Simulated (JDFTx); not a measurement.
# CdF₂: 7 runs along one coordinate

System: CdF₂ (Fm-3m, 3 atoms in the cell).
Method: Kohn-Sham DFT of a periodic cell, PBEsol, PseudoDojo-SR-PBEsol-0.4.1-standard, no spin polarisation (JDFTx 1.7.0 (patched build)).

The 7 runs differ only in the geometry, by an even scaling of the cell at fixed fractional positions. The structure derives from an entry of the Crystallography Open Database.

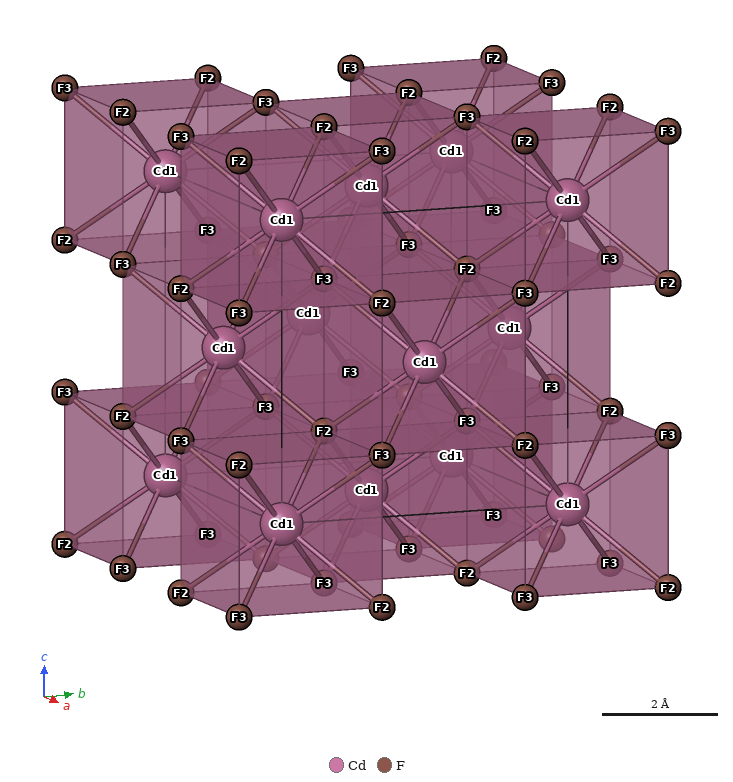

Figure 1. The structure of run 4 (polyhedral view of the cell 4 times as large as that of the calculation, set on its symmetry axes, seen slightly off an axis; polyhedra are completed across the faces of the cell; atoms are numbered from 1 in the order of the input). An atom can appear more than once, as a periodic image.

## Input of run 4
```
lattice \
    0.0000000000     5.0909221797     5.0909221797 \
    5.0909221797     0.0000000000     5.0909221797 \
    5.0909221797     5.0909221797     0.0000000000
coords-type Lattice
ion Cd     0.0000000000     0.0000000000     0.0000000000 1
ion F      0.7500000000     0.7500000000     0.7500000000 1
ion F      0.2500000000     0.2500000000     0.2500000000 1

ion-species pseudo/Cd.upf
ion-species pseudo/F.upf
elec-cutoff 51 408
elec-ex-corr gga-PBEsol
kpoint-folding 9 9 9
elec-smearing Fermi 0.0018374661
elec-n-bands 24
electronic-SCF nIterations 100 energyDiffThreshold 1e-09
electronic-minimize nIterations 30 energyDiffThreshold 1e-7
forces-output-coords Cartesian

dump-name run.$VAR
dump End Ecomponents EigStats BandEigs Kpoints Forces Stress
```

Command:
```bash
jdftx -c 1 -i CdF2.in -o CdF2.out
```

Lattice vectors (Å) and fractional positions of run 4:
```
   0.000000    2.694000    2.694000
   2.694000    0.000000    2.694000
   2.694000    2.694000    0.000000
Cd  0.000000  0.000000  0.000000
F   0.750000  0.750000  0.750000
F   0.250000  0.250000  0.250000
```

Run 6 differs from it as follows:
```diff
-    0.0000000000     5.0909221797     5.0909221797 \
-    5.0909221797     0.0000000000     5.0909221797 \
-    5.0909221797     5.0909221797     0.0000000000
+    0.0000000000     5.1579156805     5.1579156805 \
+    5.1579156805     0.0000000000     5.1579156805 \
+    5.1579156805     5.1579156805     0.0000000000
```

## Results, with one run withheld

| run | volume per atom (Å³) | free energy per atom, from the lowest run given (meV) | pressure (GPa) | gap on the mesh (eV) |
| --- | --- | --- | --- | --- |
| 1 | 12.253 | 15.99 | 7.28 | 3.20 |
| 2 | 12.513 | 6.42 | 4.40 | 3.13 |
| 3 | 12.774 | 1.25 | 1.86 | 3.05 |
| 4 | 13.035 | 0.00 | −0.40 | 2.98 |
| 5 | 13.295 | 2.23 | −2.42 | 2.91 |
| 6 | 13.556 | ? | ? | ? |
| 7 | 13.817 | 15.65 | −5.80 | 2.78 |

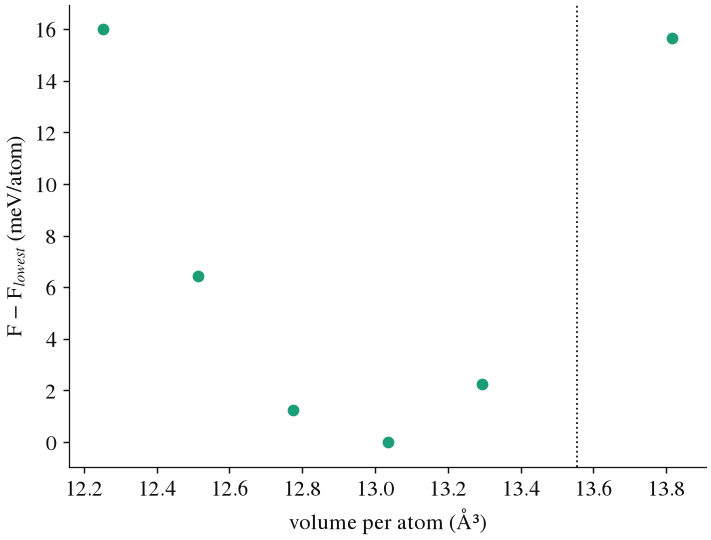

Figure 2. Free energy per atom of the runs given; the dotted line marks run 6.

Estimate the energy of run 6 from the others.

A cubic polynomial in V^(−2/3) (the Birch–Murnaghan form), fitted to the 6 runs given, misses them by under 0.01 meV per atom. With x = V^(−2/3) − 0.18151 Å⁻², it reads F = 0.053058 + 346.54 x + 3.0404e+05 x² + 7.7935e+05 x³ (meV per atom). At run 6 it gives 7.56 meV per atom, and the run itself gives 7.56. The slope of the fit gives a pressure −dF/dV of −4.15 GPa there, and the run prints −4.22 GPa. The two needn't agree exactly: the fit is approximate, and the printed stress carries an error of its own. The fit has its minimum at 12.993 Å³ per atom, where V d²F/dV² gives 109 GPa: the bulk modulus at this level, since symmetry fixes the shape and the positions. The gap on the mesh goes, without turning, from 3.20 eV in run 1 to 2.78 eV in run 7; run 6 has 2.85 eV. These are gaps of this functional on this mesh, which can miss the band edges; they aren't the measured gap.

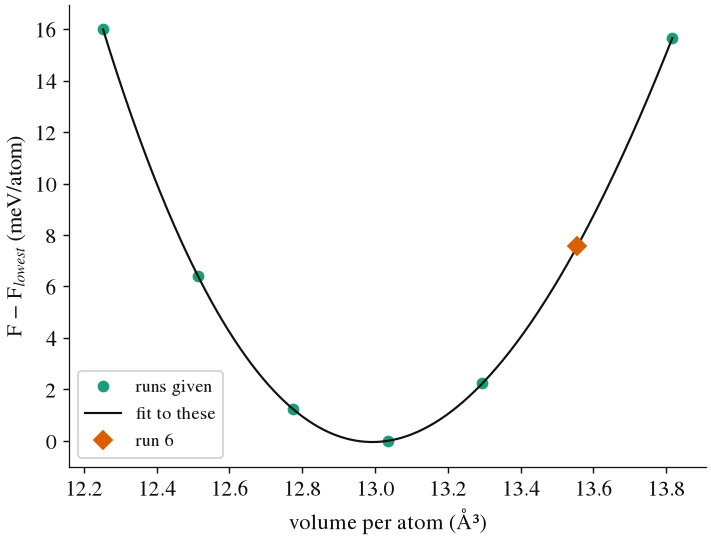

Figure 3. The fit and the withheld run.

## Some lines of the output (run 6)
```
[...]
unit cell volume = 274.443
     Etot =     -215.9830002709367704
        F =     -215.9830002709367704
	HOMO-LUMO gap: +0.104641
	Optical gap  : +0.123241 at state 0 ( [ +0.000000 +0.000000 +0.000000 ] spin 0 )
```

Run times: 7 timed runs behind this (PBEsol equation of state; inputs of 3 atoms) took 3.8 to 4.1 min of wall time each (median 3.9 min), on one thread of Arm Neoverse V1. The hosts were shared with other jobs.
